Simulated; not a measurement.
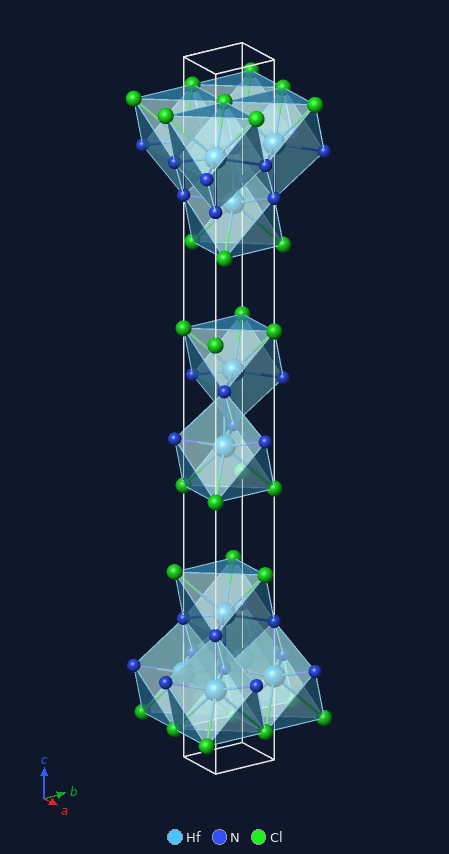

Figure: polyhedral view slightly off an axis. The box is the conventional unit cell; atoms on or close to its faces, edges and corners are drawn wherever they repeat. A few atoms beyond the faces are included.

HfNCl, space group R-3m (No. 166), a = 3.565 Å, b = 3.565 Å, c = 27.677 Å, α = 90.00°, β = 90.00°, γ = 120.00°. Starting structure: a structure listed in the Materials Project. Earlier steps of the study, as a rule a relaxation of our own, may have changed the cell and positions, so they can lie some per cent off the listed ones. It was run through an electronic-structure code as a DFT input.

This one geometry was computed with an electronic-structure code (DFT, plane waves, PAW) at six levels of theory: PBE0, HSE06, r2SCAN0, PBE, PBE with spin-orbit coupling and LDA.

**Which level gives the highest pressure at this volume, and what does that say about its equilibrium volume?**

Highest: PBE (3.7 GPa) and PBE with spin-orbit coupling (3.5 GPa), which points to the largest equilibrium volume. Lowest, with the smallest volume: LDA (-4.8 GPa). Levels within 0.5 GPa of each other can't be told apart.

**How does the band gap change with the level of theory?**

LDA: a gap of 2.08 eV, indirect; PBE with spin-orbit coupling: a gap of 2.17 eV, indirect; PBE: a gap of 2.19 eV, indirect; HSE06: a gap of 3.20 eV, indirect; PBE0: a gap of 3.93 eV, indirect; r2SCAN0: a gap of 4.15 eV, indirect.

**Collect the results in a table.**

| level | cutoff (eV) | k-mesh of the run's cell | gap (eV) | pressure (GPa) |
| --- | --- | --- | --- | --- |
| PBE0 | 420 | 6×6×6 | 3.93 | 1.3 |
| HSE06 | 420 | 6×6×6 | 3.20 | 1.3 |
| r2SCAN0 | 500 | 6×6×6 | 4.15 | 0.1 |
| PBE | 420 | 8×8×8 | 2.19 | 3.7 |
| PBE with spin-orbit coupling | 420 | 8×8×8 | 2.17 | 3.5 |
| LDA | 420 | 8×8×8 | 2.08 | -4.8 |

Gaps are taken on the k-mesh, the band path or extra points of each run.

Time and hardware: 6 timed runs behind this (inputs of 6 atoms) needed 5.2 s to 7.1 min of wall time each (median 3.1 min), on 4 threads of Arm Neoverse V1. Among them: LDA single point, 5.2 s; PBE band structure, 6.1 s; PBE0 single point, 5.4 min; HSE06 single point, 5.4 min; r2SCAN0 single point, 7.1 min. Launch command: `dft run input.yaml --threads 4 --pin off --max-ram 5529MiB --backend cpu --events-out ev --progress --plain --runs-dir out`. This isn't a like-for-like benchmark. The hosts were shared, and the program was a development build.
